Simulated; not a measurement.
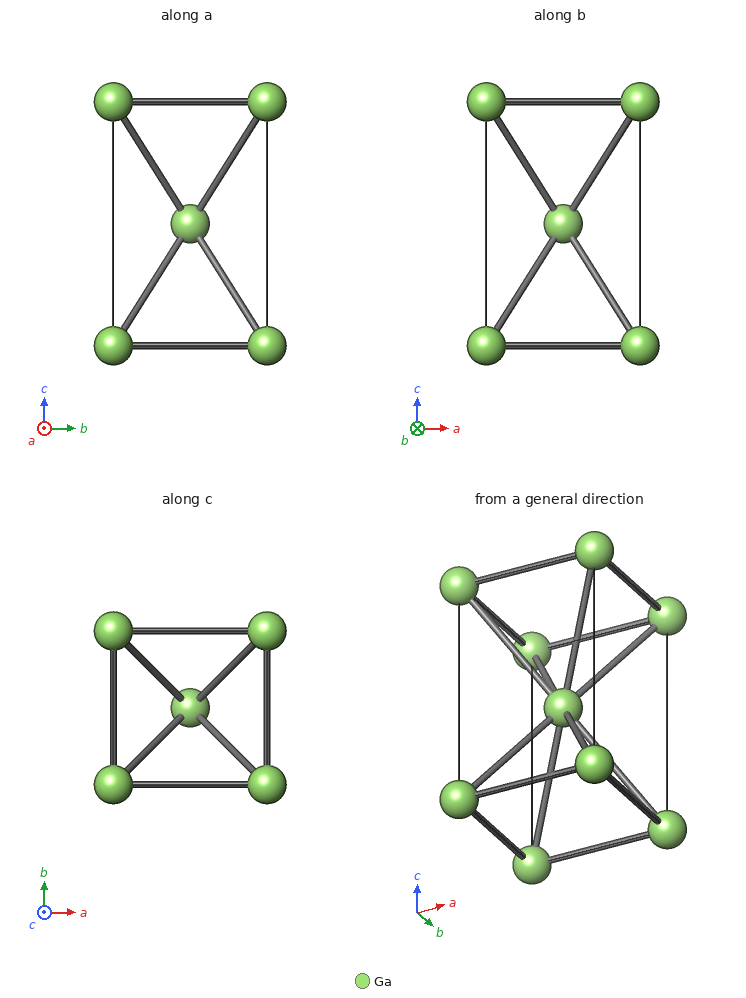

View along the a axis, along the b axis, along the c axis and from a general direction, drawn as a ball-and-stick model. The conventional unit cell is drawn as a box.

Cell parameters: a = 2.77 Å, b = 2.77 Å, c = 4.40 Å, α = 90.00°, β = 90.00°, γ = 90.00°.

Bonding distances used: Ga–Ga up to 2.98 Å (cut-off distances).

Question: How many atoms count towards one cell?

Answer: 2 (gallium), counting shared atoms by their share.

Question: What kind of lattice is this?

Answer: Body-centred tetragonal.

Question: Determine the space group.

Answer: I4/mmm (No. 139), with Ga on 2a.

Starting structure: a structure as deposited in the Crystallography Open Database. The cell was then strained or its atoms displaced on purpose. A calculation with the program used it as input.

Timing: the run behind this needed 5.2 s on one thread of Arm Neoverse V1, with a peak memory of 0.37 GiB. The host was shared with other jobs. The program was a development build.
